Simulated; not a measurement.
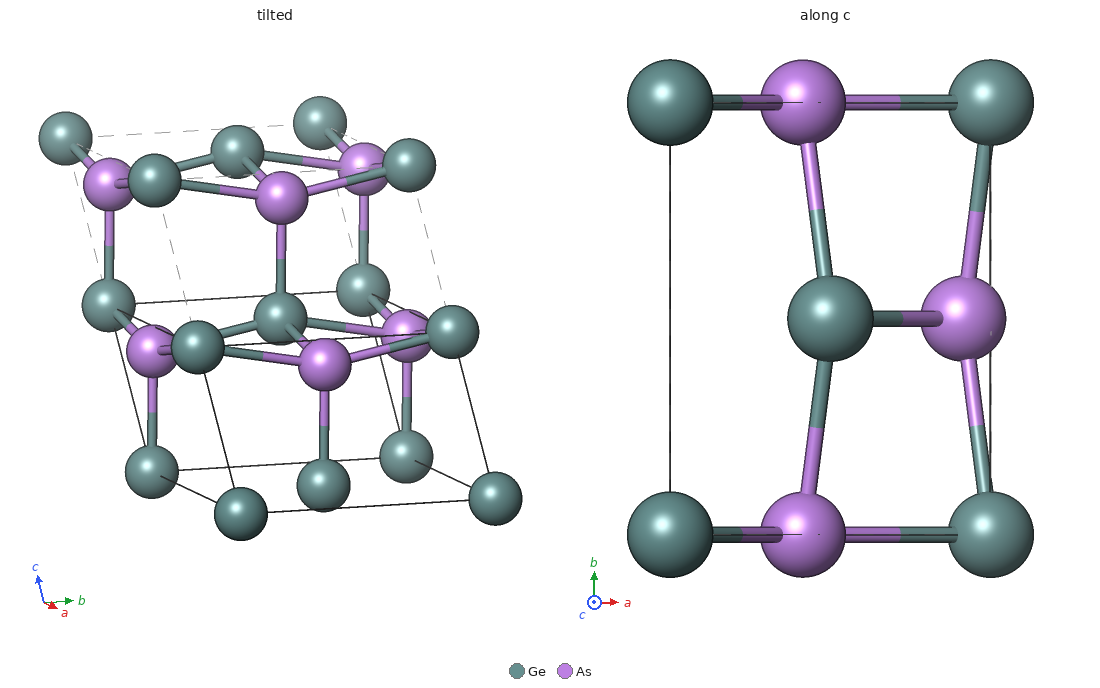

A ball-and-stick rendering, viewed slightly off an axis and along the c axis. The conventional unit cell (solid box) is repeated to 1×1×2 cells. Cell: a = 5.202 Å, b = 5.306 Å, c = 3.852 Å, α = 90.00°, β = 130.82°, γ = 90.00°.

Characterise what is shown.

- The material is GeAs.
- The atoms follow space group Cm (No. 8); the Bravais lattice is base-centred monoclinic.
- It has 4 atoms to the cell (2 Ge, 2 As).
- Ge is coordinated by five As at about 2.4 to 2.7 Å. Each As atom has five Ge at about 2.4 to 2.7 Å around it.
- The bonds build a three-dimensional framework.

The starting point was a structure as deposited in the Crystallography Open Database. The cell was then strained or its atoms displaced on purpose. It went into a calculation with the program.

The run behind this (2 atoms in its input) needed 6.1 min of wall time on one thread of Arm Neoverse V2, with a peak memory of 2 GiB. The host was shared, so the time is rough. The program was a development build.
